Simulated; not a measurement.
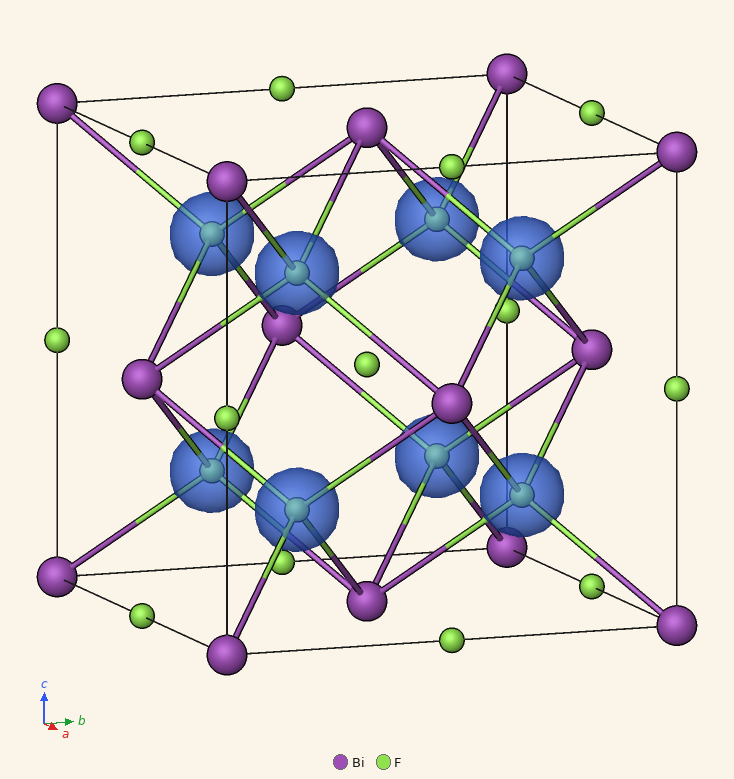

BiF3. Density of the Kohn–Sham states from −3.4 to −1.7 eV about the valence-band maximum (the middle third of the upper valence band), scaled to one electron a cell: blue surface at 0.2 1/Å³, in the conventional cell seen slightly off an axis.

Space group Fm-3m. Spin-orbit coupling, left out here, splits and shifts the levels of such heavy elements, by tenths of an eV up to several eV.

These are results of DFT PBE, scalar-relativistic, plane waves, PAW, not measurements.

Core electrons are frozen (PAW), so the fields are smoothed inside the atomic spheres.

```cif
data_structure
_symmetry_space_group_name_H-M 'P 1'
_symmetry_Int_Tables_number 1
_cell_length_a 5.7832
_cell_length_b 5.7832
_cell_length_c 5.7832
_cell_angle_alpha 90.000
_cell_angle_beta 90.000
_cell_angle_gamma 90.000
_cell_volume 193.42
loop_
_atom_site_label
_atom_site_type_symbol
_atom_site_fract_x
_atom_site_fract_y
_atom_site_fract_z
_atom_site_occupancy
Bi1 Bi 0.00000 0.00000 0.00000 1
Bi2 Bi 0.50000 0.50000 0.00000 1
Bi3 Bi 0.50000 0.00000 0.50000 1
Bi4 Bi 0.00000 0.50000 0.50000 1
F1 F 0.50000 0.00000 0.00000 1
F2 F 0.00000 0.50000 0.00000 1
F3 F 0.00000 0.00000 0.50000 1
F4 F 0.50000 0.50000 0.50000 1
F5 F 0.25000 0.25000 0.25000 1
F6 F 0.75000 0.75000 0.25000 1
F7 F 0.75000 0.25000 0.75000 1
F8 F 0.25000 0.75000 0.75000 1
F9 F 0.75000 0.25000 0.25000 1
F10 F 0.25000 0.75000 0.25000 1
F11 F 0.25000 0.25000 0.75000 1
F12 F 0.75000 0.75000 0.75000 1
```

> Which atoms and orbitals make up these states?

Projected on a minimal set of atomic orbitals (Löwdin), they are F 2p (95 %).
In space (atomic cells sized by Bader volumes) the density divides as F about 95 % and Bi little.
Little of the density lies between the atoms' surroundings.

Time and hardware: of two timed runs behind this (inputs of 4 atoms), the shorter took 5.5 s of wall time and the longer 32 s, on one thread of Arm Neoverse N1. Launch command: `dft run input.yaml --threads 1 --pin off --max-ram 2560MiB --backend cpu --events-out ev --progress --plain --runs-dir out`. The hosts were shared, and the program was a development build.
